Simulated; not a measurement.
## Electronic structure of BeS in real space

```yaml
crystal:
  lattice:
    - [4.87612, 0.00000, 0.00000]
    - [0.00000, 0.00000, -4.87612]
    - [0.00000, 4.87612, 0.00000]
  atoms:
    - { symbol: Be, position: [0.50000, 0.50000, 0.00000] }
    - { symbol: Be, position: [0.00000, 0.50000, 0.50000] }
    - { symbol: Be, position: [0.00000, 0.00000, 0.00000] }
    - { symbol: Be, position: [0.50000, 0.00000, 0.50000] }
    - { symbol: S, position: [0.75000, 0.75000, 0.25000] }
    - { symbol: S, position: [0.25000, 0.75000, 0.75000] }
    - { symbol: S, position: [0.25000, 0.25000, 0.25000] }
    - { symbol: S, position: [0.75000, 0.25000, 0.75000] }
```

Space group F-43m; a structure from a database of computed crystals, not necessarily the ambient phase; started from the database_216 prototype, which need not be the ambient phase.

These are results of an electronic-structure code, DFT PBE, scalar-relativistic, plane waves, PAW, not measurements.

In a PAW calculation such maps are meaningful between the atoms, not at the nuclei.

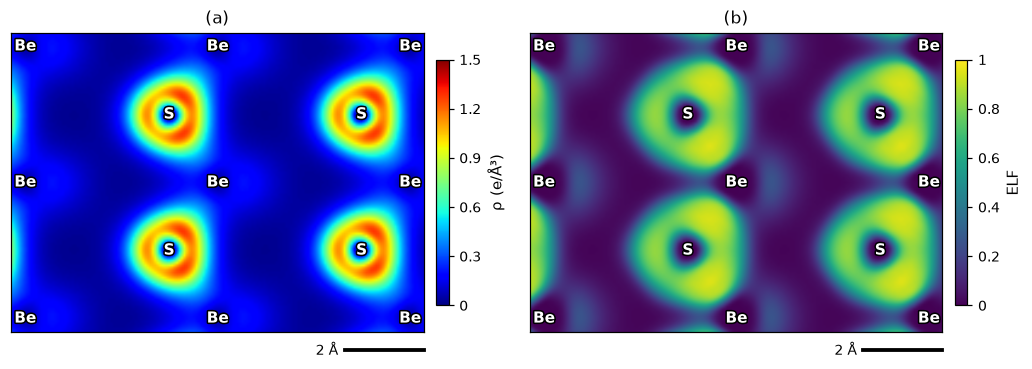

Figure 1. (a) valence charge density (pseudo); (b) electron localisation function on the (011) plane of the conventional cell.

Q: What do the fields say about this system?

A:
- The section cuts through Be and S sites.
- Be–S (2.11 Å): ρ at the midpoint is about 0.66 e/Å³; the ELF peaks at about 0.95 between the atoms; a polar covalent bond.
- Between the atoms the lowest density in this plane is 0.02 e/Å³.

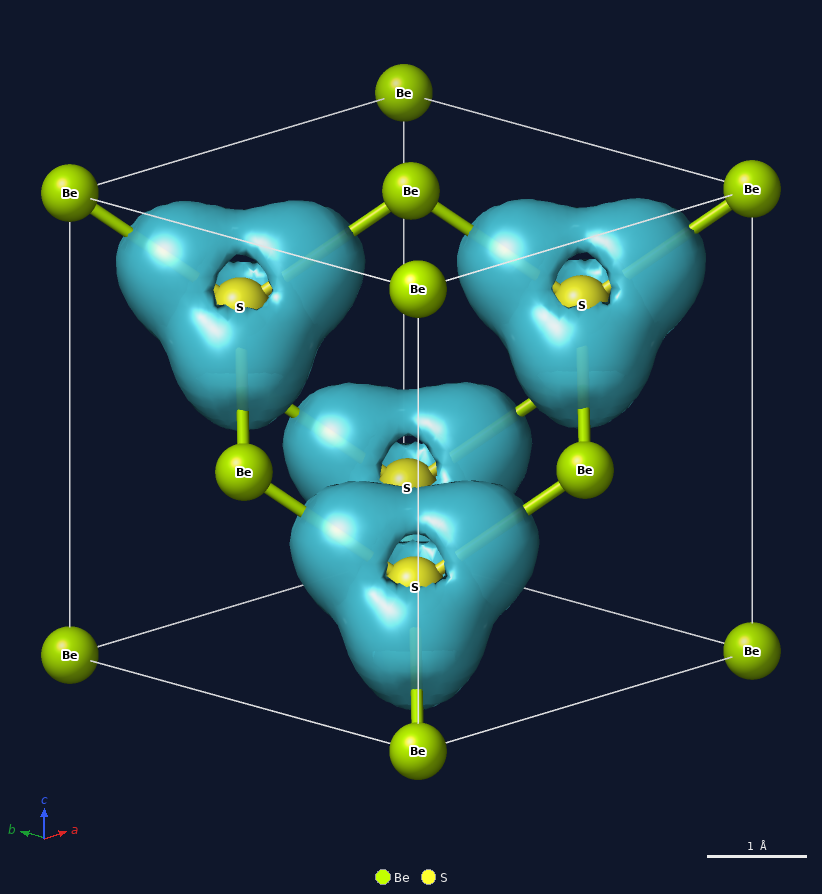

Figure 2. Isosurface of the electron localisation function at 0.8 (cyan), seen at an oblique angle. Only the valence region is drawn (cores and ρ < 0.01 e/Å³ removed). Sticks mark near contacts.

Q: Describe the localisation domains.

A: At this value the surface marks out four regions wrapped around S (the valence shell of each), counted in one cell of 8 atoms. Regions shared between cells count once.

Q: Metal or insulator at this level of theory?

A: It is gapped, with a Kohn–Sham gap of 3.1 eV on the k-point mesh (the band edges may lie off the mesh, which would make the gap smaller).

Cost: the PBE cell relaxation behind this (2 atoms in its input) took 3 s (wall time) on one thread of Arm Neoverse V2, with a peak memory of 0.27 GiB. The command was `dft run input.yaml --threads 1 --pin off --max-ram 2560MiB --backend cpu --events-out ev --progress --plain --runs-dir out`. The host was shared, and the program was a development build.
